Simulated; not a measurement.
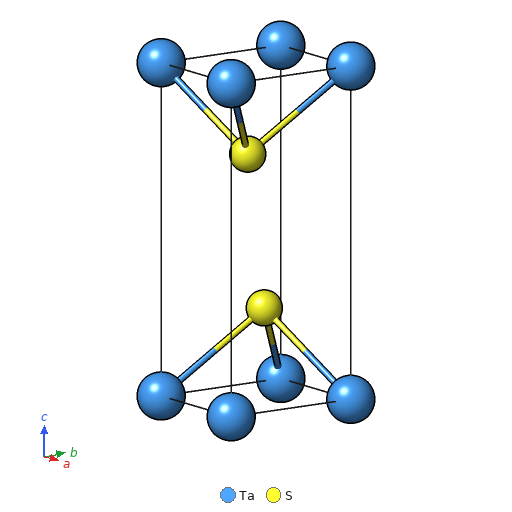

System: TaS₂, space group P-3m1 (No. 164). The picture shows the conventional cell.

Structure:
```
Ta S
1.0
     3.35000    0.00000    0.00000
    -1.67500    2.90120    0.00000
     0.00000    0.00000    5.86000
Ta S
1 2
Direct
  0.00000 0.00000 0.00000
  0.33333 0.66667 0.25000
  0.66667 0.33333 0.75000
```

One of the inputs:
```
crystal:
  lattice:
    - [3.3721882117, 0.0, 0.0]
    - [-1.6860941058, 2.9204006577, 0.0]
    - [0.0, 0.0, 5.898809078]
  atoms:
    - { symbol: Ta, position: [0.0, 0.0, 0.0] }
    - { symbol: S, position: [0.3333333333, 0.6666666667, 0.25] }
    - { symbol: S, position: [0.6666666667, 0.3333333333, 0.75] }
kpoints:
  mp_grid: { grid: [9, 9, 5] }
  band_path:
    path:
      - [0.0, 0.0, 0.0]
      - [0.5, 0.0, 0.0]
      - [0.3333333333, 0.3333333333, 0.0]
      - [0.0, 0.0, 0.0]
      - [0.0, 0.0, 0.5]
      - [0.5, 0.0, 0.5]
      - [0.3333333333, 0.3333333333, 0.5]
      - [0.0, 0.0, 0.5]
      - [0.5, 0.0, 0.5]
    npoints: 5
scf:
  occupations: { method: fermi_dirac, width: 0.03 }
hamiltonian:
  xc: pbe
  pseudopotentials: { kind: all_electron, lapw: { basis_error: 0.001 } }
output:
  forces: true
  stress: true
  eigenvalues: true
```

Run as:
```bash
dft run input.yaml --threads 1 --pin off --max-ram 6144MiB --backend cpu --events-out ev --progress --plain --runs-dir out
```

Calculation: periodic Kohn-Sham DFT of a crystal at fixed atoms, scaled to the stated factor times the given cell; pressure positive in compression, energy less spherical unpolarised free atoms. Level: PBE.

method all-electron LAPW; relativity scalar; k mesh 9×9×5; occupations Fermi–Dirac; smearing width 0.03 eV; basis error target 1 (meV/atom); nucleus Gaussian.

V(given) is 18.98 Å³/atom.

What does the calculation give for the energy less free atoms and pressure against V/V(given)? The V/V(given) takes the values 0.96, 0.99, 1.02, 1.06.

The energy less free atoms falls from −6.9062 eV/atom at V/V(given) 0.96 to −6.9997 eV/atom at 1.06. The pressure falls from 16.1 GPa at V/V(given) 0.96 to 0.9 GPa at 1.06.

```csv
V/V(given),energy less free atoms (eV/atom),pressure (GPa)
0.96,-6.9062,16.1
0.99,-6.9537,10.8
1.02,-6.9835,6.1
1.06,-6.9997,0.9
```

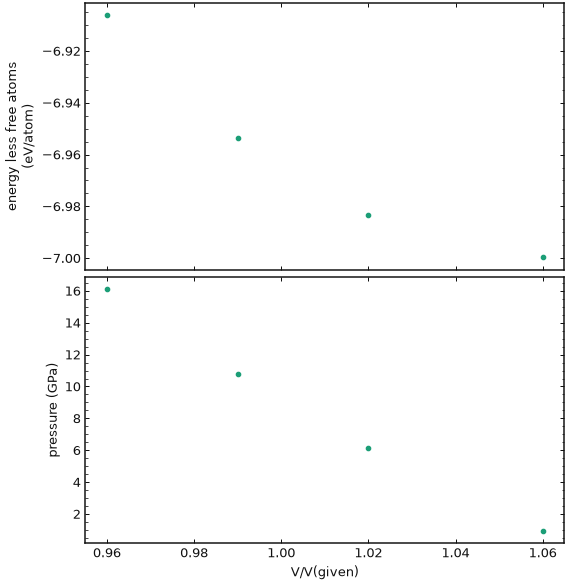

Limits of the calculation: no spin-orbit coupling on heavy atoms; the volumes run don't bracket the minimum of the energy, so any equilibrium value is extrapolated; the atomic fractions, and in a volume scan the shape, are frozen while scaling, which makes layered, chain and framework solids too stiff.

Run times: 4 timed runs behind this (inputs of 3 atoms) took 17 to 18 s of wall time each, on one thread of Intel Xeon 6975P-C (Granite Rapids). The hosts were shared, so the times are rough. The program was a development build.
